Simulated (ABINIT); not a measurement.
WS2: optical-spectrum calculation (part 2 of 2)

WS2 (P-6m2, 3 atoms in the cell); Kohn-Sham DFT of a periodic cell, LDA, PseudoDojo NC SR LDA v0.4.1 standard, no spin polarisation (ABINIT 10.8.3); cutoff 816.34 eV, 12×12×2 k-mesh, fixed occupations. The structure derives from a Materials Project entry.

Geometry of the input (Å; fractional positions):
```
3.1835  0.0000  0.0000
-1.5918  2.7570  0.0000
0.0000  0.0000  16.9506
W  0.0000  0.0000  0.0000
S  0.3333  0.6667  0.0920
S  0.3333  0.6667  0.9080
```

**Output, continued**
```
--- !ResultsGS
iteration_state: {dtset: 1, }
comment   : Summary of ground state results
lattice_vectors:
- [  6.0159740,   0.0000000,   0.0000000, ]
- [ -3.0079870,   5.2099863,   0.0000000, ]
- [  0.0000000,   0.0000000,  32.0319499, ]
lattice_lengths: [   6.01597,    6.01597,   32.03195, ]
lattice_angles: [ 90.000,  90.000, 120.000, ] # degrees, (23, 13, 12)
lattice_volume:   1.0039820E+03
convergence: {deltae: -1.762E-12, res2:  1.740E-13, residm:  2.332E-15, diffor: null, }
etotal    :  -9.81377718E+01
entropy   :   0.00000000E+00
fermie    :  -2.74386146E-02
cartesian_stress_tensor: # hartree/bohr^3
- [  8.77287504E-05,   0.00000000E+00,   0.00000000E+00, ]
- [  0.00000000E+00,   8.77287504E-05,   0.00000000E+00, ]
- [  0.00000000E+00,   0.00000000E+00,   5.11613216E-05, ]
pressure_GPa:  -2.2225E+00
xred      :
- [  0.0000E+00,   0.0000E+00,   0.0000E+00,  W]
- [  3.3333E-01,   6.6667E-01,   9.2001E-02,  S]
- [  3.3333E-01,   6.6667E-01,   9.0800E-01,  S]
cartesian_forces: # hartree/bohr
- [ -0.00000000E+00,  -0.00000000E+00,  -0.00000000E+00, ]
- [ -0.00000000E+00,  -0.00000000E+00,  -8.38934031E-03, ]
- [ -0.00000000E+00,  -0.00000000E+00,   8.38934031E-03, ]
force_length_stats: {min:   0.00000000E+00, max:   8.38934031E-03, mean:   5.59289354E-03, }
...

 Integrated electronic density in atomic spheres:
 ------------------------------------------------
 Atom  Sphere_radius  Integrated_density
    1        2.00000         10.13869318
    2        2.00000          3.95830189
    3        2.00000          3.95830189
================================================================================

 ----iterations are completed or convergence reached----

 Mean square residual over all n,k,spin=   12.931E-18; max=  23.316E-16
 reduced coordinates (array xred) for    3 atoms
       0.000000000000      0.000000000000      0.000000000000
       0.333333333333      0.666666666667      0.092000510000
       0.333333333333      0.666666666667      0.907999490000
 rms dE/dt=  1.2668E-01; max dE/dt=  2.6873E-01; dE/dt below (all hartree)
    1       0.000000000000      0.000000000000      0.000000000000
    2       0.000000000000      0.000000000000      0.268726928091
    3       0.000000000000      0.000000000000     -0.268726928091

 cartesian coordinates (angstrom) at end:
    1      0.00000000000000     0.00000000000000     0.00000000000000
    2      0.00000000000000     1.83800402335982     1.55946180961497
    3      0.00000000000000     1.83800402335982    15.39111606886600

 cartesian forces (hartree/bohr) at end:
    1     -0.00000000000000    -0.00000000000000    -0.00000000000000
    2     -0.00000000000000    -0.00000000000000    -0.00838934030597
    3     -0.00000000000000    -0.00000000000000     0.00838934030597
 frms,max,avg= 3.9547729E-03 8.3893403E-03   0.000E+00  0.000E+00  0.000E+00 h/b

 cartesian forces (eV/Angstrom) at end:
    1     -0.00000000000000    -0.00000000000000    -0.00000000000000
    2     -0.00000000000000    -0.00000000000000    -0.43139722358779
    3     -0.00000000000000    -0.00000000000000     0.43139722358779
 frms,max,avg= 2.0336260E-01 4.3139722E-01   0.000E+00  0.000E+00  0.000E+00 e/A
 length scales=  1.000000000000  1.000000000000  1.000000000000 bohr
              =  0.529177210544  0.529177210544  0.529177210544 angstroms
 Fermi (or HOMO) energy (hartree) =  -0.02744   Average Vxc (hartree)=  -0.17356
 Eigenvalues (hartree) for nkpt=  19  k points:
 kpt#   1, nband= 13, wtk=  0.00694, kpt=  0.0000  0.0000  0.2500 (reduced coord)
  -2.74609   -1.43173   -1.42583   -1.42583   -0.56749   -0.50550   -0.25940   -0.13322
  -0.13322   -0.10240   -0.08736   -0.08736   -0.02744
 prteigrs : prtvol=0 or 1, do not print more k-points.

--- !EnergyTerms
iteration_state     : {dtset: 1, }
comment             : Components of total free energy in Hartree
kinetic             :  2.80938723815368E+01
hartree             :  2.16352213349038E+02
xc                  : -2.28203530926062E+01
Ewald energy        :  1.40856069312446E+02
psp_core            :  7.39848337489611E-01
local_psp           : -4.77123553296387E+02
non_local_psp       :  1.57641312084870E+01
total_energy        : -9.81377717999961E+01
total_energy_eV     : -2.67046481376964E+03
band_energy         : -1.80991097290791E+01
...

 Cartesian components of stress tensor (hartree/bohr^3)
  sigma(1 1)=  8.77287504E-05  sigma(3 2)=  0.00000000E+00
  sigma(2 2)=  8.77287504E-05  sigma(3 1)=  0.00000000E+00
  sigma(3 3)=  5.11613216E-05  sigma(2 1)=  0.00000000E+00

-Cartesian components of stress tensor (GPa)         [Pressure= -2.2225E+00 GPa]
- sigma(1 1)=  2.58106895E+00  sigma(3 2)=  0.00000000E+00
- sigma(2 2)=  2.58106895E+00  sigma(3 1)=  0.00000000E+00
- sigma(3 3)=  1.50521805E+00  sigma(2 1)=  0.00000000E+00

================================================================================
== DATASET  2 ==================================================================

--- !DatasetInfo
iteration_state: {dtset: 2, }
dimensions: {natom: 3, nkpt: 19, mband: 25, nsppol: 1, nspinor: 1, nspden: 1, mpw: 7921, }
cutoff_energies: {ecut:  30.0, pawecutdg:  -1.0, }
electrons: {nelect:   2.60000000E+01, charge:   0.00000000E+00, occopt:   1.00000000E+00, tsmear:   1.00000000E-02, }
meta: {optdriver: 0, ionmov: 0, optcell: 0, iscf: -2, paral_kgb: 0, }
...

 mkfilename : getden/=0, take file _DEN from output of DATASET   1.

 Exchange-correlation functional for the present dataset will be:
  LDA: Perdew-Wang 92 LSD fit to Ceperley-Alder data - ixc=7
  J.P.Perdew and Y.Wang, PRB 45, 13244 (1992)

 Real(R)+Recip(G) space primitive vectors, cartesian coordinates (Bohr,Bohr^-1):
 R(1)=  6.0159740  0.0000000  0.0000000  G(1)=  0.1662241  0.0959695  0.0000000
 R(2)= -3.0079870  5.2099863  0.0000000  G(2)=  0.0000000  0.1919391  0.0000000
 R(3)=  0.0000000  0.0000000 32.0319499  G(3)=  0.0000000  0.0000000  0.0312188
 Unit cell volume ucvol=  1.0039820E+03 bohr^3
 Angles (23,13,12)=  9.00000000E+01  9.00000000E+01  1.20000000E+02 degrees

 getcut: wavevector=  0.0000  0.0000  0.0000  ngfft=  30  30 160
         ecut(hartree)=     30.000   => boxcut(ratio)=   2.02400
--------------------------------------------------------------------------------

================================================================================
 Non-SCF case, kpt    1 (  0.00000  0.00000  0.25000), residuals and eigenvalues=
  9.45E-13  6.80E-13  5.80E-13  9.54E-13  3.12E-13  7.93E-13  9.51E-13  4.92E-13
  3.49E-13  7.52E-13  9.45E-13  4.97E-13  5.40E-13  4.23E-13  6.31E-13  2.75E-13
  4.68E-13  7.57E-13  8.26E-13  5.25E-13  4.75E-13  7.39E-11  4.39E-10  1.32E-06
  1.42E-08
 -2.7461E+00 -1.4317E+00 -1.4258E+00 -1.4258E+00 -5.6749E-01 -5.0550E-01
 -2.5940E-01 -1.3322E-01 -1.3322E-01 -1.0240E-01 -8.7358E-02 -8.7358E-02
 -2.7439E-02  7.8919E-02  7.8919E-02  8.6249E-02  8.6249E-02  1.5653E-01
  1.7772E-01  1.8709E-01  2.2618E-01  2.7748E-01  2.8728E-01  3.4200E-01
  3.5656E-01
 prteigrs : prtvol=0 or 1, do not print more k-points.

--- !ResultsGS
iteration_state: {dtset: 2, }
comment   : Summary of ground state results
lattice_vectors:
- [  6.0159740,   0.0000000,   0.0000000, ]
- [ -3.0079870,   5.2099863,   0.0000000, ]
- [  0.0000000,   0.0000000,  32.0319499, ]
lattice_lengths: [   6.01597,    6.01597,   32.03195, ]
lattice_angles: [ 90.000,  90.000, 120.000, ] # degrees, (23, 13, 12)
lattice_volume:   1.0039820E+03
convergence: {deltae:  0.000E+00, res2:  0.000E+00, residm:  9.964E-13, diffor:  0.000E+00, }
etotal    :  -9.81377718E+01
entropy   :   0.00000000E+00
fermie    :  -2.74386146E-02
cartesian_stress_tensor: null
pressure_GPa: null
xred      :
- [  0.0000E+00,   0.0000E+00,   0.0000E+00,  W]
- [  3.3333E-01,   6.6667E-01,   9.2001E-02,  S]
- [  3.3333E-01,   6.6667E-01,   9.0800E-01,  S]
cartesian_forces: null
force_length_stats: {min: null, max: null, mean: null, }
...

 Integrated electronic density in atomic spheres:
 ------------------------------------------------
 Atom  Sphere_radius  Integrated_density
    1        2.00000         10.13869318
    2        2.00000          3.95830189
    3        2.00000          3.95830189
================================================================================

 ----iterations are completed or convergence reached----

 Mean square residual over all n,k,spin=   58.603E-14; max=  99.643E-14
 reduced coordinates (array xred) for    3 atoms
       0.000000000000      0.000000000000      0.000000000000
       0.333333333333      0.666666666667      0.092000510000
       0.333333333333      0.666666666667      0.907999490000

 cartesian coordinates (angstrom) at end:
    1      0.00000000000000     0.00000000000000     0.00000000000000
    2      0.00000000000000     1.83800402335982     1.55946180961497
    3      0.00000000000000     1.83800402335982    15.39111606886600
 length scales=  1.000000000000  1.000000000000  1.000000000000 bohr
              =  0.529177210544  0.529177210544  0.529177210544 angstroms
 Eigenvalues (hartree) for nkpt=  19  k points:
 kpt#   1, nband= 25, wtk=  0.00694, kpt=  0.0000  0.0000  0.2500 (reduced coord)
  -2.74609   -1.43173   -1.42583   -1.42583   -0.56749   -0.50550   -0.25940   -0.13322
  -0.13322   -0.10240   -0.08736   -0.08736   -0.02744    0.07892    0.07892    0.08625
   0.08625    0.15653    0.17772    0.18709    0.22618    0.27748    0.28728    0.34200
   0.35656
 prteigrs : prtvol=0 or 1, do not print more k-points.

================================================================================
== DATASET  3 ==================================================================

--- !DatasetInfo
iteration_state: {dtset: 3, }
dimensions: {natom: 3, nkpt: 19, mband: 21, nsppol: 1, nspinor: 1, nspden: 1, mpw: 7921, }
cutoff_energies: {ecut:  30.0, pawecutdg:  -1.0, }
electrons: {nelect:   2.60000000E+01, charge:   0.00000000E+00, occopt:   1.00000000E+00, tsmear:   1.00000000E-02, }
meta: {optdriver: 8, wfk_task: 7, }
...

 mkfilename : getwfk/=0, take file _WFK from output of DATASET   2.

 Exchange-correlation functional for the present dataset will be:
  LDA: Perdew-Wang 92 LSD fit to Ceperley-Alder data - ixc=7
  J.P.Perdew and Y.Wang, PRB 45, 13244 (1992)

--------------------------------------------------------------------------------

 Computation of velocity matrix elements (DDK)

 Parameters extracted from the Abinit header:
    ecut:     30.0
    nkpt:    288
    mband:   25
    nsppol:  1
    nspinor: 1
    useylm:  0
    inclvkb: 2
    bmin: 1, bmax: 25
    Computing diagonal and off-diagonal matrix elements
    Between band index bmin: 1, bmax: 25

== END DATASET(S) ==============================================================
================================================================================

 -outvars: echo values of variables after computation  --------
            acell      1.0000000000E+00  1.0000000000E+00  1.0000000000E+00 Bohr
           etotal1    -9.8137771800E+01
           etotal3     0.0000000000E+00
            fcart1    -0.0000000000E+00 -0.0000000000E+00 -0.0000000000E+00
                      -0.0000000000E+00 -0.0000000000E+00 -8.3893403060E-03
                      -0.0000000000E+00 -0.0000000000E+00  8.3893403060E-03
            fcart3     0.0000000000E+00  0.0000000000E+00  0.0000000000E+00
                       0.0000000000E+00  0.0000000000E+00  0.0000000000E+00
                       0.0000000000E+00  0.0000000000E+00  0.0000000000E+00
            rprim      6.0159740246E+00  0.0000000000E+00  0.0000000000E+00
                      -3.0079870123E+00  5.2099863337E+00  0.0000000000E+00
                       0.0000000000E+00  0.0000000000E+00  3.2031949866E+01
           strten1     8.7728750354E-05  8.7728750390E-05  5.1161321561E-05
                       0.0000000000E+00  0.0000000000E+00  0.0000000000E+00
           strten3     0.0000000000E+00  0.0000000000E+00  0.0000000000E+00
                       0.0000000000E+00  0.0000000000E+00  0.0000000000E+00
           xangst      0.0000000000E+00  0.0000000000E+00  0.0000000000E+00
                       9.7761040294E-17  1.8380040234E+00  1.5594618096E+00
                       9.7761040294E-17  1.8380040234E+00  1.5391116069E+01
             xred      0.0000000000E+00  0.0000000000E+00  0.0000000000E+00
                       3.3333333333E-01  6.6666666667E-01  9.2000510000E-02
                       3.3333333333E-01  6.6666666667E-01  9.0799949000E-01
 Calculation completed.
```

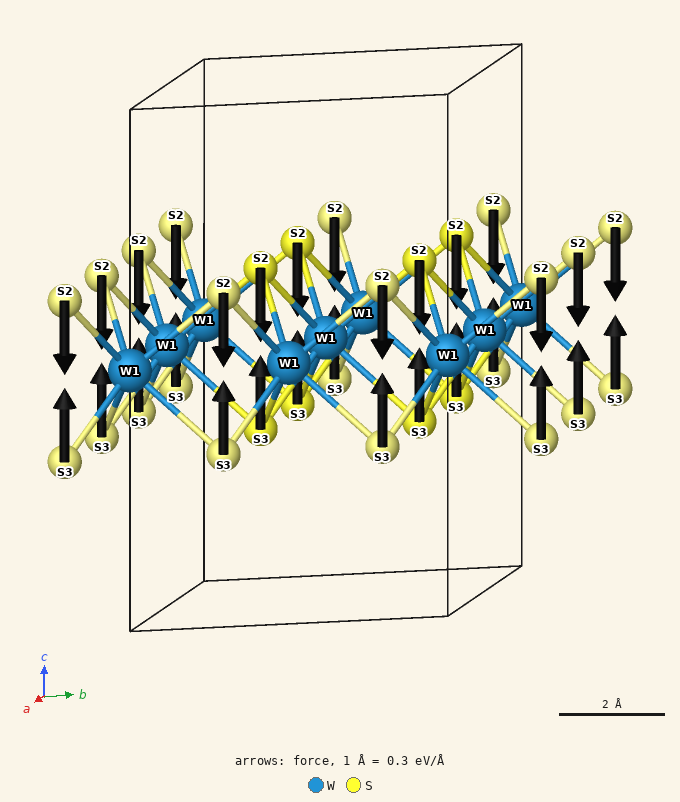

Figure 1. Forces on the atoms as black arrows (ball-and-stick view of the 2 × 2 repeat of the cell, with the vacuum cut short, seen slightly off an axis; neighbours outside the cell are drawn fainter; atoms are numbered from 1 in the order of the input). The largest act on S2, S3 (0.43 eV/Å). The geometry is not a stationary point of this energy.

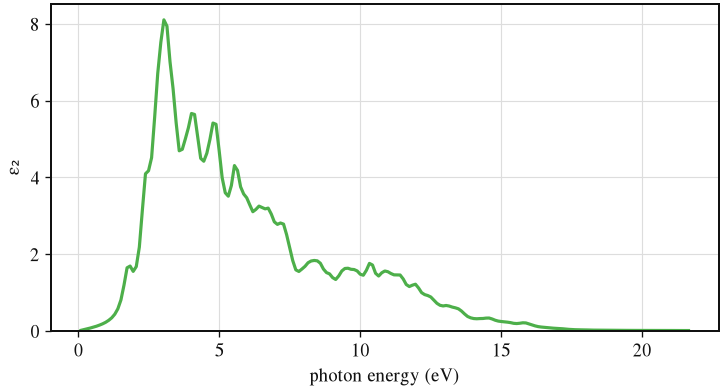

Figure 2. Imaginary part of the dielectric function (first component that the program prints). The highest peak, 8.1, lies at 3.05 eV.
